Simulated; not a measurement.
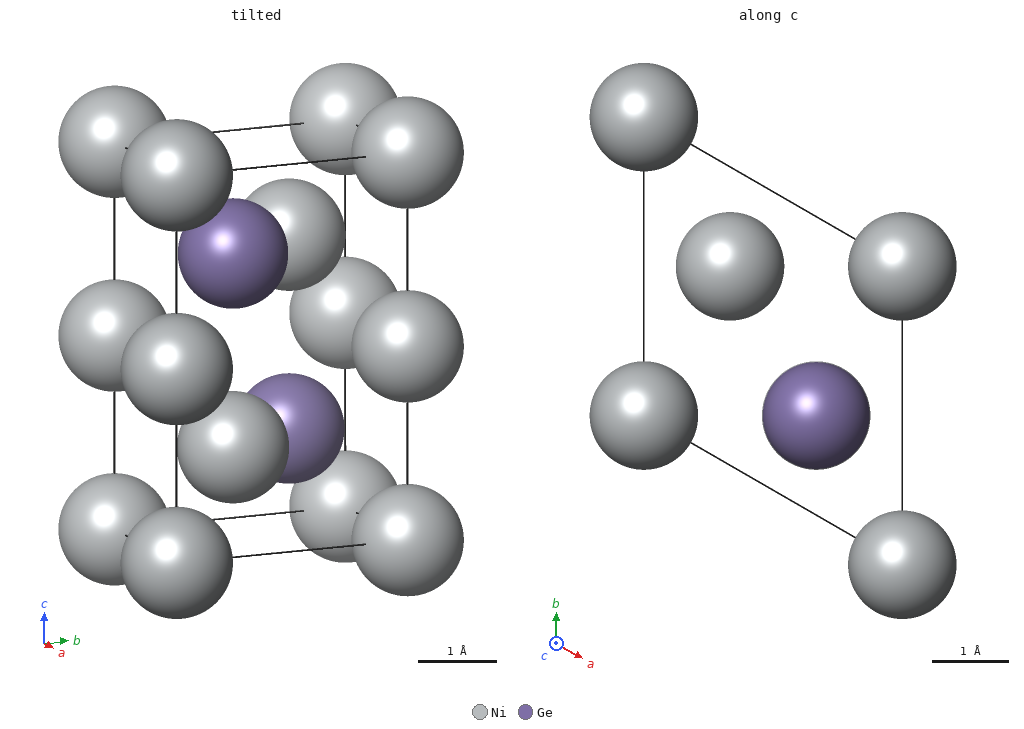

Crystal structure, spheres-only style, seen slightly off an axis and along the c axis. Atoms at the boundary of the conventional unit cell (the box) are drawn once for each face, edge or corner they touch. Cell: a = 3.97 Å, b = 3.97 Å, c = 5.01 Å, α = 90.00°, β = 90.00°, γ = 120.00°.

The starting point was a structure listed in the Materials Project. Earlier steps of the study may have refined or changed the cell and positions. The program was used for an electronic-structure calculation on it.

### What can be read from this drawing?

Its composition is Ni2Ge. The lattice is primitive hexagonal and the space group P6_3/mmc (No. 194). The prototype is Ni₂In type. The cell comprises 2 formula units: 4 Ni, 2 Ge. About every Ge there are eleven Ni at about 2.3 to 2.6 Å. Ni takes two kinds of site: 2d with six Ni and five Ge (about 2.6 Å to Ni, 2.3 to 2.5 Å to Ge); 2a with eight Ni and six Ge (about 2.5 to 2.6 Å to Ni, 2.6 Å to Ge).

Level of theory and settings: DFT PBEsol, scalar-relativistic, plane waves, PAW, plane waves to 420 eV, a 12×12×8 sampling of the Brillouin zone, Gaussian smearing of 0.1 eV, no spin polarisation (a spin-restricted run, not always the ground state).

### What does the calculation say: metal or gapped?

No gap: in this calculation bands cross the Fermi level.

### What net charge does each kind of atom have (Bader)?

Ni -0.23 to -0.01 e; Ge +0.24 e.

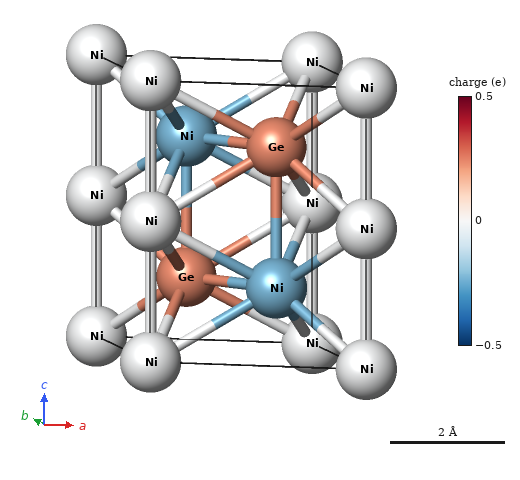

The atoms coloured by those charges. The run's cell of 6 atoms is drawn.

### Is this the optimised geometry for these settings?

Yes. All forces vanish to within 0.01 eV/Å. The pressure is 0.0 GPa, close to zero.

The PBEsol single point behind this (6 atoms in its input) took 70 s (wall time) on one thread of AMD EPYC 9R45 (Zen 5), with a peak memory of 0.89 GiB. Command: `dft run input.yaml --threads 1 --pin off --max-ram 2560MiB --backend cpu --events-out ev --progress --plain --runs-dir out`. The host was shared with other jobs. The program was a development build.
